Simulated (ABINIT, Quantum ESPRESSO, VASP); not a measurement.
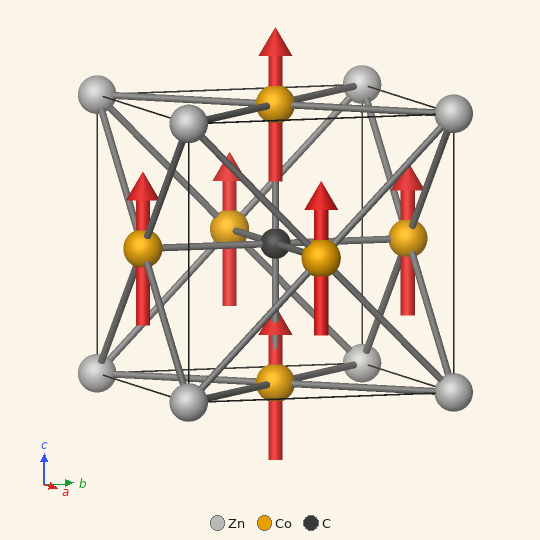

ZnCo₃C, cubic antiperovskite, space group Pm-3m (No. 221), a = 3.727 Å, b = 3.727 Å, c = 3.727 Å, α = 90.00°, β = 90.00°, γ = 90.00°. The run's cell of 5 atoms, with the site moments from Quantum ESPRESSO (SSSP 1.3 efficiency) as arrows (above 0.25 μB; red up, blue down). The cell is a structure listed in the Materials Project. It needn't be the stable form of this composition.

One fixed geometry in three programs or potential sets. Alike in all runs: functional PBE; k mesh 7 × 7 × 7 on the run's cell of 5 atoms; occupations fermi-dirac, width 0.05 eV; collinear spin, ferromagnetic start; no spin-orbit coupling. All runs are metallic.

| program | pressure (GPa) | net moment (μB per cell of 5) |
| --- | --- | --- |
| Quantum ESPRESSO (SSSP 1.3 efficiency) | 0.5 | 1.07 |
| VASP (PBE potentials, release 64 Zn, Co, C) | ? | ? |
| ABINIT (JTH PAW PBE v2.0) | 1.2 | 1.08 |

What does VASP (PBE potentials, release 64 Zn, Co, C) give?

Answer. A pressure of 1.1 GPa and a moment of 1.08 μB. The other rows span 0.5 to 1.2 GPa and 1.07 to 1.08 μB.

Is this cell larger or smaller than the equilibrium cell of this functional?

Answer. Smaller: all pressures given are positive (0.5 to 1.2 GPa), so its volume would grow, if only a little in a stiff crystal.

Plane-wave pressures hold the error of each finite cutoff. Each run keeps the magnetic state that it reached from a ferromagnetic start.

Wall time with 5 atoms in the input: PBE single point in Quantum ESPRESSO, 7.4 min on 2 threads of Arm Neoverse V1. The hosts were shared, so the times are rough. Quantum ESPRESSO was version 7.5.
